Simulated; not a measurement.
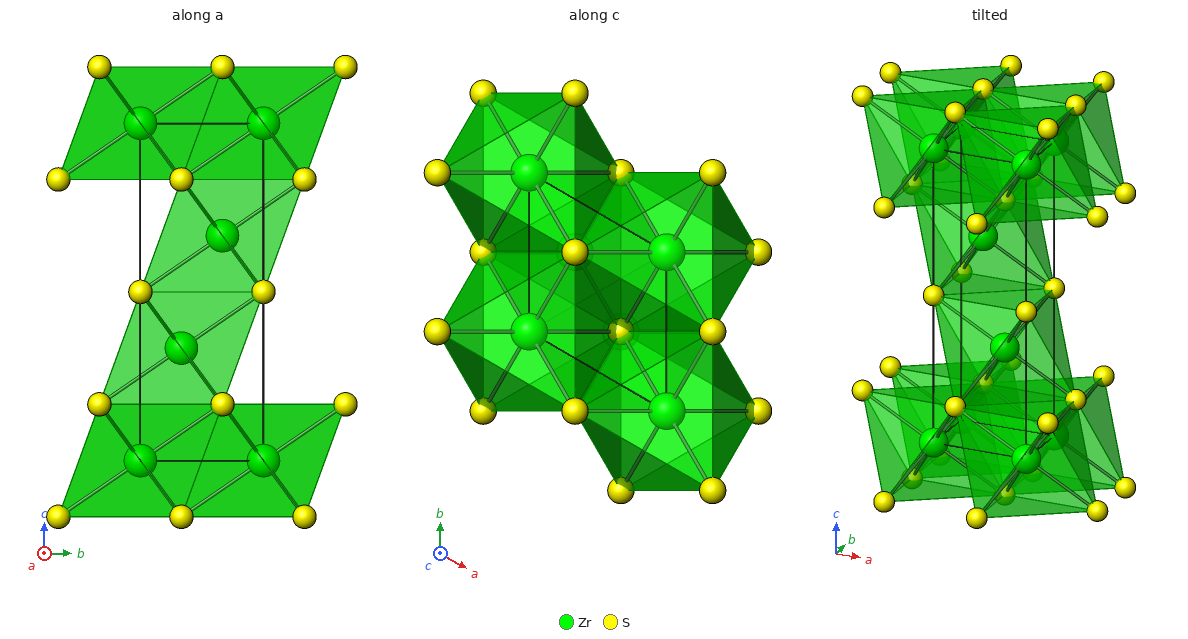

A polyhedral rendering, viewed along the a axis, along the c axis and slightly off an axis. The wireframe shows the conventional unit cell. Some atoms of the next cells are drawn as well. Cell: a = 3.701 Å, b = 3.701 Å, c = 8.788 Å, α = 90.00°, β = 90.00°, γ = 120.00°.

Describe the crystal.

- The stoichiometry is ZrS.
- The lattice is rhombohedral (trigonal R) and the space group R-3m (No. 166).
- Cell content 3 Zr, 3 S; Z = 3.
- The polyhedra are ZrS6 octahedra; they share corners and edges.
- Each Zr has six S in an octahedral arrangement at about 2.6 Å. S is coordinated by six Zr in an octahedral arrangement at about 2.6 Å. Some metal-metal contacts may not be counted.
- The bonds build a three-dimensional framework.

The structure was taken from a structure based on an entry of the Crystallography Open Database. The cell was then strained or its atoms displaced on purpose. The program was used for an electronic-structure calculation on it.

Cost: the PBEsol single point behind this (2 atoms in its input) took 7.2 s of wall time on one thread (processor not recorded). The program was a development build.
